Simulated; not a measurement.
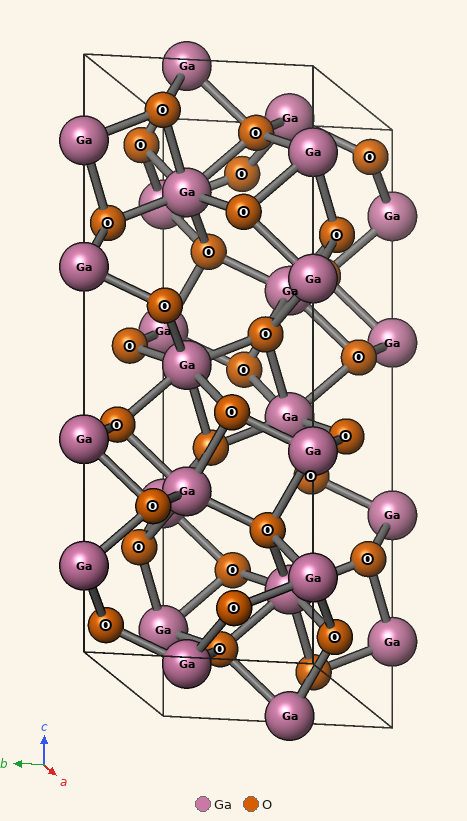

Ball-and-stick representation of a periodic structure, projected from a general direction. The frame is the conventional unit cell; atoms at its boundary are shown with their periodic copies.

Ga₂O₃, space group R-3c (No. 167), a = 5.00 Å, b = 5.00 Å, c = 13.45 Å, α = 90.00°, β = 90.00°, γ = 120.00°.

Method used: unnamed code, DFT, PBEsol, plane waves, PAW. It ran with a cutoff energy of 420 eV, k-points about 0.25 Å⁻¹ apart, no spin polarisation.

Question: How large a gap does the method give, if there is one?

Answer: A semiconductor at this level, with a gap of 2.70 eV, indirect; the smallest direct gap is 2.95 eV.

Question: How large is ε∞?

Answer: ε∞ averages 4.4.

Starting structure: a structure listed in the Materials Project. Earlier steps of the study, as a rule a relaxation of our own, may have changed the cell and positions, so they can lie some per cent off the listed ones. It was run through an electronic-structure code as a DFT input.

Time and hardware: the PBEsol phonon run behind this took 5.8 min of wall time on 4 threads of Intel Xeon at 2.5 GHz (Skylake/Cascade Lake), with a peak memory of 2.6 GiB. The host was shared, so the time is rough. The program was a development build.
